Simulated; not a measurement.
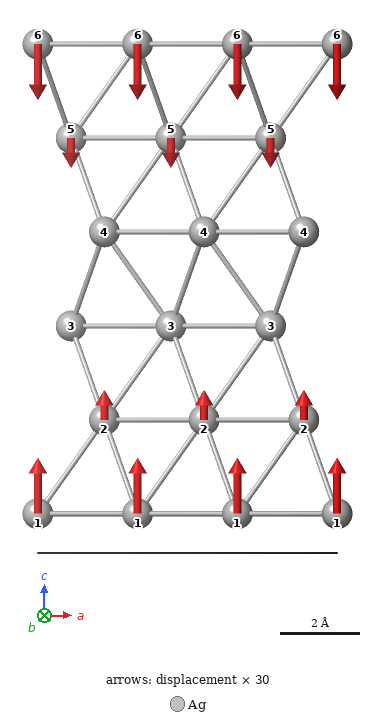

A (0 0 1) slab of Ag as cut from the relaxed bulk. The red arrows show how the atoms are displaced, magnified 30 times. Style: ball-and-stick. Shown: the 3 × 3 repeat of the cell, outlined in the plane, without the vacuum, along the b axis.

The calculation used an electronic-structure code, DFT PBE, scalar-relativistic, plane waves, PAW. (plane-wave cutoff 420 eV; occupations gaussian; smearing width 0.1 eV; no spin polarisation) The k-mesh is chosen for each cell (12×12×5, 12×12×1).

What was done to the structure, and with what result?

The atoms of the slab are relaxed at the bulk's in-plane cell. The surface energy (mean of the two faces) falls from 0.74 to 0.74 J/m². The top spacing, between the Ag and Ag planes, goes from 2.39 to 2.37 Å (−0.9 %), the bottom one (Ag to Ag) from 2.39 to 2.37 Å (−0.9 %). The lattice vectors keep their values. The largest moves relative to the structure's centre, 0.048 Å, are those of Ag1 and Ag6. Ag1 goes along the normal (+c). Some distances before and after: Ag–Ag 2.934 → 2.914 to 2.936 Å.

Wall-clock times, where recorded: PBE single point (2 runs, 3 to 6 atoms), 15 to 21 s each; PBE relaxation (6 atoms), 86 s. They ran on one thread of Intel Xeon Platinum 8488C (Sapphire Rapids) or virtual AMD Turin (Zen 5). Each time covers all that its run computed. The hosts were shared, and the program was a development build.
